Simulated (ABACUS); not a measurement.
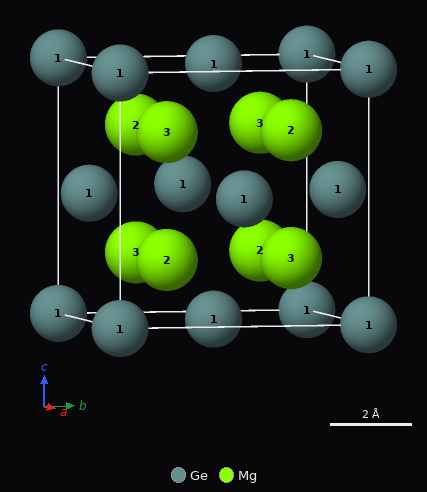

**Figure 1.** The structure (spheres-only view of the cell 4 times as large as that of the calculation, set on its symmetry axes, seen at an oblique angle; atoms are numbered from 1 in the order of the input).

**Band-structure run, with input and output: Mg$_{2}$Ge (part 1 of 2)**

Mg$_{2}$Ge (Fm-3m, 3 atoms in the cell), computed with Kohn-Sham DFT of a periodic cell, revTPSS, SG15 ONCV 1.2 PBE, no spin polarisation (ABACUS 3.10.1).

The structure derives from an entry of the Crystallography Open Database. It belongs to a series of runs on one base structure; here: bands on the converged density.

Input file
```
INPUT_PARAMETERS
suffix              Mg2Ge
calculation         nscf
basis_type          pw
pseudo_dir          ./
symmetry            -1
dft_functional      MGGA_X_REVTPSS+MGGA_C_REVTPSS
ecutwfc             97.0
pseudo_rcut         10
nspin               1
nbands              27
ks_solver           dav
smearing_method     fd
smearing_sigma      0.00367493
scf_thr             1e-08
scf_nmax            100
mixing_type         broyden
mixing_beta         0.7
mixing_tau          1
init_chg            file
pw_diag_thr         1e-07
out_band            1
kpar                4
```

File STRU
```
ATOMIC_SPECIES
Ge 72.6300 Ge_ONCV_PBE-1.2.upf
Mg 24.3050 Mg_ONCV_PBE-1.2.upf

LATTICE_CONSTANT
1.8897261246

LATTICE_VECTORS
0.0000000000 3.1890000000 3.1890000000
3.1890000000 0.0000000000 3.1890000000
3.1890000000 3.1890000000 0.0000000000

ATOMIC_POSITIONS
Direct

Ge
0.0
1
0.0000000000 0.0000000000 0.0000000000 1 1 1

Mg
0.0
2
0.7500000000 0.7500000000 0.7500000000 1 1 1
0.2500000000 0.2500000000 0.2500000000 1 1 1
```

File KPT
```
K_POINTS
12
Line
0.00000000 0.00000000 0.00000000 10 // G
0.50000000 0.00000000 0.50000000 10 // X
0.50000000 0.25000000 0.75000000 10 // W
0.37500000 0.37500000 0.75000000 10 // K
0.00000000 0.00000000 0.00000000 10 // G
0.50000000 0.50000000 0.50000000 10 // L
0.62500000 0.25000000 0.62500000 10 // U
0.50000000 0.25000000 0.75000000 10 // W
0.50000000 0.50000000 0.50000000 10 // L
0.37500000 0.37500000 0.75000000 1 // K
0.62500000 0.25000000 0.62500000 10 // U
0.50000000 0.00000000 0.50000000 1 // X
```

Run as:
```bash
OMP_NUM_THREADS=1 mpirun -np 4 abacus > log
```

Log
```
ABACUS v3.10.1

               Atomic-orbital Based Ab-initio Computation at UStc

 ------------------------------------------------------------------------------------

 READING GENERAL INFORMATION
                           global_out_dir = OUT.Mg2Ge/
                           global_in_card = INPUT
                               pseudo_dir = ./
                              orbital_dir =
                                    DSIZE = 4
                                    GSIZE = 1

 READING UNITCELL INFORMATION
                                    ntype = 2
                  lattice constant (Bohr) = 1.88973
              lattice constant (Angstrom) = 1

 READING ATOM TYPE 1
                               atom label = Ge
                      L=0, number of zeta = 1
                      L=1, number of zeta = 1
                      L=2, number of zeta = 1
             number of atom for this type = 1

 READING ATOM TYPE 2
                               atom label = Mg
                      L=0, number of zeta = 1
                      L=1, number of zeta = 1
                      L=2, number of zeta = 1
             number of atom for this type = 2

                        TOTAL ATOM NUMBER = 3
DIRECT COORDINATES
    atom                   x                   y                   z     mag                  vx                  vy                  vz
taud_Ge1            0.0000000000        0.0000000000        0.0000000000  0.0000        0.0000000000        0.0000000000        0.0000000000
taud_Mg1            0.7500000000        0.7500000000        0.7500000000  0.0000        0.0000000000        0.0000000000        0.0000000000
taud_Mg2            0.2500000000        0.2500000000        0.2500000000  0.0000        0.0000000000        0.0000000000        0.0000000000

                          Volume (Bohr^3) = 437.714
                             Volume (A^3) = 64.8624

 Lattice vectors: (Cartesian coordinate: in unit of a_0)
                   +0              +3.189              +3.189
               +3.189                  +0              +3.189
               +3.189              +3.189                  +0
 Reciprocal vectors: (Cartesian coordinate: in unit of 2 pi/a_0)
            -0.156789           +0.156789           +0.156789
            +0.156789           -0.156789           +0.156789
            +0.156789           +0.156789           -0.156789
 The esolver type has been set to : ksdft_pw

                PAO radial cut off (Bohr) = 10

 Read in pseudopotential file is Ge_ONCV_PBE-1.2.upf
                     pseudopotential type = NC
          exchange-correlation functional = PBE
                 nonlocal core correction = 0
                        valence electrons = 14
                                     lmax = 2
                           number of zeta = 0
                     number of projectors = 6
                           L of projector = 0
                           L of projector = 0
                           L of projector = 1
                           L of projector = 1
                           L of projector = 2
                           L of projector = 2
 XC functional updated to : MGGA_X_REVTPSS+MGGA_C_REVTPSS
          exchange-correlation functional = MGGA_X_REVTPSS+MGGA_C_REVTPSS
                PAO radial cut off (Bohr) = 10

 Read in pseudopotential file is Mg_ONCV_PBE-1.2.upf
                     pseudopotential type = NC
          exchange-correlation functional = PBE
                 nonlocal core correction = 0
                        valence electrons = 10
                                     lmax = 1
                           number of zeta = 0
                     number of projectors = 4
                           L of projector = 0
                           L of projector = 0
                           L of projector = 1
                           L of projector = 1
 XC functional updated to : MGGA_X_REVTPSS+MGGA_C_REVTPSS
          exchange-correlation functional = MGGA_X_REVTPSS+MGGA_C_REVTPSS
     initial pseudo atomic orbital number = 0

 SETUP THE ELECTRONS NUMBER
            electron number of element Ge = 14
      total electron number of element Ge = 14
            electron number of element Mg = 10
      total electron number of element Mg = 20
            AUTOSET number of electrons:  = 34
                           occupied bands = 17
                                   NBANDS = 27
                                   NLOCAL = 27

%%%%%%%%%%%%%%%%%%%%%%%%%%%%%%%%%%%%%%%%%%%%%%%%%%%%%%%%%%%%%%%%%%%%%%%%%%%%%%%%%%%%%%%%%%%%%%%%%%%%%%%%%%
 Warning: the number of valence electrons in pseudopotential > 4 for Ge: [Ar] 3d10 4s2 4p2
 Warning: the number of valence electrons in pseudopotential > 2 for Mg: [Ne] 3s2
 Pseudopotentials with additional electrons can yield (more) accurate outcomes, but may be less efficient.
 If you're confident that your chosen pseudopotential is appropriate, you can safely ignore this warning.
%%%%%%%%%%%%%%%%%%%%%%%%%%%%%%%%%%%%%%%%%%%%%%%%%%%%%%%%%%%%%%%%%%%%%%%%%%%%%%%%%%%%%%%%%%%%%%%%%%%%%%%%%%

 SETUP THE PLANE WAVE BASIS
 energy cutoff for charge/potential (unit:Ry) = 388
            fft grid for charge/potential = [ 54, 54, 54 ]
                        fft grid division = [ 1, 1, 1 ]
        big fft grid for charge/potential = [ 54, 54, 54 ]
                                     nbxx = 157464
                                     nrxx = 157464

 SETUP PLANE WAVES FOR CHARGE/POTENTIAL
                    number of plane waves = 56737
                         number of sticks = 1945

 PARALLEL PW FOR CHARGE/POTENTIAL
     PROC   COLUMNS(POT)             PW
        1           1945          56737
 --------------- sum -------------------
        1           1945          56737
                            number of |g| = 479
                                  max |g| = 35.0796
                                  min |g| = 0

----------- Double Check Mixing Parameters Begin ------------
mixing_type: broyden
mixing_beta: 0.7
mixing_gg0: 1
mixing_gg0_min: 0.1
mixing_ndim: 8
----------- Double Check Mixing Parameters End ------------

 SETUP K-POINTS
                                    nspin = 1
                                   nkstot = 102
K-POINTS DIRECT COORDINATES
 KPOINTS    DIRECT_X    DIRECT_Y    DIRECT_Z  WEIGHT
       1  0.00000000  0.00000000  0.00000000  1.0000
       2  0.05000000  0.00000000  0.05000000  1.0000
       3  0.10000000  0.00000000  0.10000000  1.0000
       4  0.15000000  0.00000000  0.15000000  1.0000
       5  0.20000000  0.00000000  0.20000000  1.0000
       6  0.25000000  0.00000000  0.25000000  1.0000
       7  0.30000000  0.00000000  0.30000000  1.0000
       8  0.35000000  0.00000000  0.35000000  1.0000
       9  0.40000000  0.00000000  0.40000000  1.0000
      10  0.45000000  0.00000000  0.45000000  1.0000
      11  0.50000000  0.00000000  0.50000000  1.0000
      12  0.50000000  0.02500000  0.52500000  1.0000
      13  0.50000000  0.05000000  0.55000000  1.0000
      14  0.50000000  0.07500000  0.57500000  1.0000
      15  0.50000000  0.10000000  0.60000000  1.0000
      16  0.50000000  0.12500000  0.62500000  1.0000
      17  0.50000000  0.15000000  0.65000000  1.0000
      18  0.50000000  0.17500000  0.67500000  1.0000
      19  0.50000000  0.20000000  0.70000000  1.0000
      20  0.50000000  0.22500000  0.72500000  1.0000
      21  0.50000000  0.25000000  0.75000000  1.0000
      22  0.48750000  0.26250000  0.75000000  1.0000
      23  0.47500000  0.27500000  0.75000000  1.0000
      24  0.46250000  0.28750000  0.75000000  1.0000
      25  0.45000000  0.30000000  0.75000000  1.0000
      26  0.43750000  0.31250000  0.75000000  1.0000
      27  0.42500000  0.32500000  0.75000000  1.0000
      28  0.41250000  0.33750000  0.75000000  1.0000
      29  0.40000000  0.35000000  0.75000000  1.0000
      30  0.38750000  0.36250000  0.75000000  1.0000
[... 72 further k points ...]

           k-point number in this process = 26
       minimum distributed K point number = 25

[... K-POINTS CARTESIAN COORDINATES: 26 rows ...]

[... K-POINTS DIRECT COORDINATES: 26 rows ...]

 SETUP PLANE WAVES FOR WAVE FUNCTIONS
     energy cutoff for wavefunc (unit:Ry) = 97
              fft grid for wave functions = [ 54, 54, 54 ]
                    number of plane waves = 8393
                         number of sticks = 547

 PARALLEL PW FOR WAVE FUNCTIONS
     PROC   COLUMNS(POT)             PW
        1            547           8393
 --------------- sum -------------------
        1            547           8393

 SETUP NONLOCAL PSEUDOPOTENTIALS IN PLANE WAVE BASIS
 Ge non-local projectors:
 projector 1 L=0
 projector 2 L=0
 projector 3 L=1
 projector 4 L=1
 projector 5 L=2
 projector 6 L=2
 Mg non-local projectors:
 projector 1 L=0
 projector 2 L=0
 projector 3 L=1
 projector 4 L=1
      TOTAL NUMBER OF NONLOCAL PROJECTORS = 34

 Init Non-Local PseudoPotential table :
 Init Non-Local-Pseudopotential done.

                                     npwx = 7119

 -------------------------------------------
 NONSELF-CONSISTENT
 -------------------------------------------
                                 init_chg = file
 try to read charge from file
 Read in the charge density: OUT.Mg2Ge//Mg2Ge-CHARGE-DENSITY.restart
 try to read kinetic energy density from file
 Read in the kinetic energy density: OUT.Mg2Ge//Mg2Ge-TAU-DENSITY.restart

 PW ALGORITHM --------------- ION=   1  ELEC=   1--------------------------------
```
